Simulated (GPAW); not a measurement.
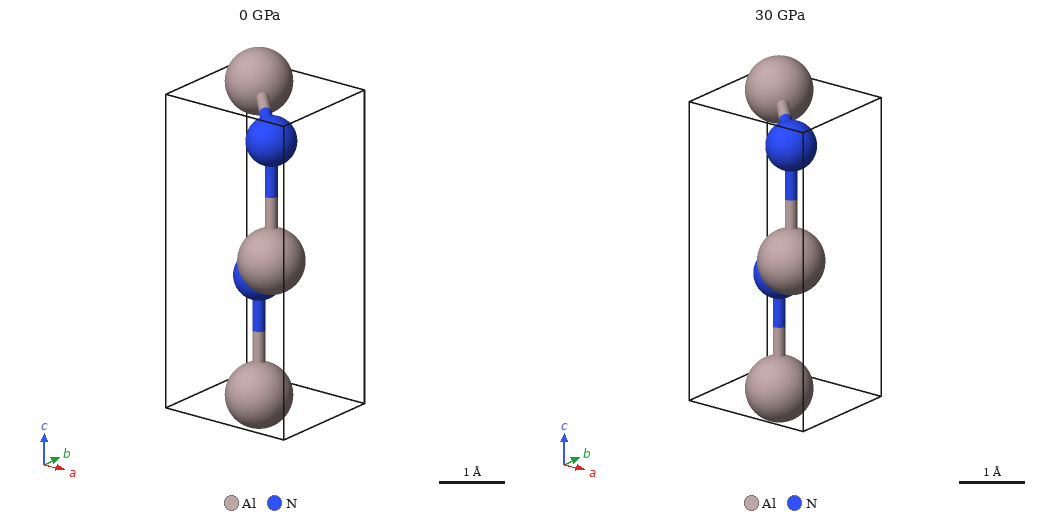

AlN, wurtzite, space group P6₃mc (No. 186), relaxed (cell and atoms) under a series of hydrostatic pressures; the conventional cell is drawn at the lowest and the highest, to one scale (sticks follow a distance rule). The start was a structure as deposited in the Crystallography Open Database.

Alike in all runs: GPAW 26.7.0; functional PBEsol; potentials PAW data sets generated in the run's folder for this functional; cutoff 800 eV; k mesh 7 × 7 × 4 on the run's cell of 4 atoms; occupations fermi-dirac, width 0.05 eV; no spin polarisation; no spin-orbit coupling.

| pressure (GPa) | volume (Å³/atom) | a (Å) | c (Å) |
| --- | --- | --- | --- |
| 0.0 | 10.502 | 3.117 | 4.991 |
| 2.0 | 10.405 | 3.108 | 4.975 |
| 5.0 | ? | ? | ? |
| 10.0 | 10.042 | 3.075 | 4.904 |
| 20.1 | 9.658 | 3.040 | 4.827 |
| 30.0 | 9.336 | 3.011 | 4.756 |

### What equation of state do the given rows imply, and what volume does it predict for the missing row?

The fit gives V0 = 10.50 Å³/atom, B0 = 203 GPa and B0′ = 3.8, which puts the volume at 5.0 GPa at 10.26 Å³/atom. The run gave volume 10.259 Å³/atom; a 3.094 Å; c 4.951 Å.

### Which axis yields most up to 30 GPa?

The c axis: a −3.4 %, c −4.7 %, against −11.1 % in volume.

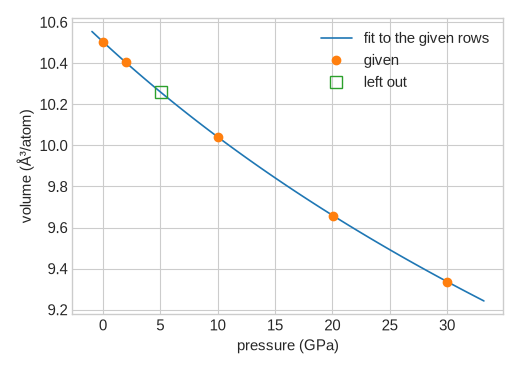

Volume against pressure, with the fit. The structure was kept in its own symmetry, so a change to another phase within this range wouldn't be seen. The gaps aren't listed, since this mesh can miss the band edges.

Caveat: later steps reuse the first step's grids.

Cost: 6 timed runs behind this (PBEsol cell relaxation; inputs of 4 atoms) needed 47 to 68 s of wall time each (median 58 s), on one thread of Intel Xeon 6975P-C (Granite Rapids). The hosts were shared with other jobs.
